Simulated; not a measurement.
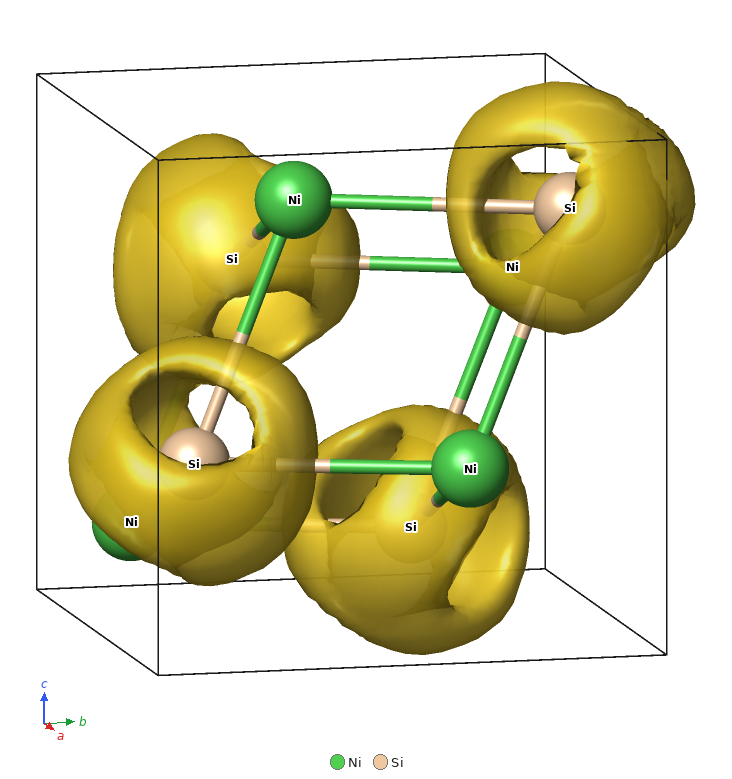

Figure 1: SiNi. Isosurface of the ELF at 0.6 (yellow), seen slightly off an axis. Only the valence region is drawn (cores and ρ < 0.01 e/Å³ removed). Sticks mark near contacts.

Space group P2₁3; a structure from a database of computed crystals, not necessarily the ambient phase; the program warned that a starting moment wasn't kept; spin-polarised, but the moments vanished.

Computed with an electronic-structure code, Kohn-Sham DFT of a periodic cell, PBE, built-in PAW.

In a PAW calculation such maps are meaningful between the atoms, not at the nuclei.

### What do the ELF domains correspond to?

The surface consists of four regions wrapped around Si (the valence shell of each), counted in one cell of 8 atoms. Regions shared between cells count once.

Values along the shortest contacts:
Si–Ni (2.36 Å): the ELF peaks at about 0.65 in the valence shell of Si, 0.9 Å from its nucleus, and is about 0.45 at the midpoint. Si–Ni (2.41 Å): the ELF peaks at about 0.70 in the valence shell of Si, 0.9 Å from its nucleus, and is about 0.45 at the midpoint.

The PBE single point behind this (8 atoms in its input) took 5.6 s on 4 threads of Intel Xeon 6975P-C (Granite Rapids), with a peak memory of 0.55 GiB. Launch command: `dft run input.yaml --threads 4 --pin off --max-ram 11264MiB --backend cpu --events-out ev --progress --plain --runs-dir out`. The host was shared, and the program was a development build.
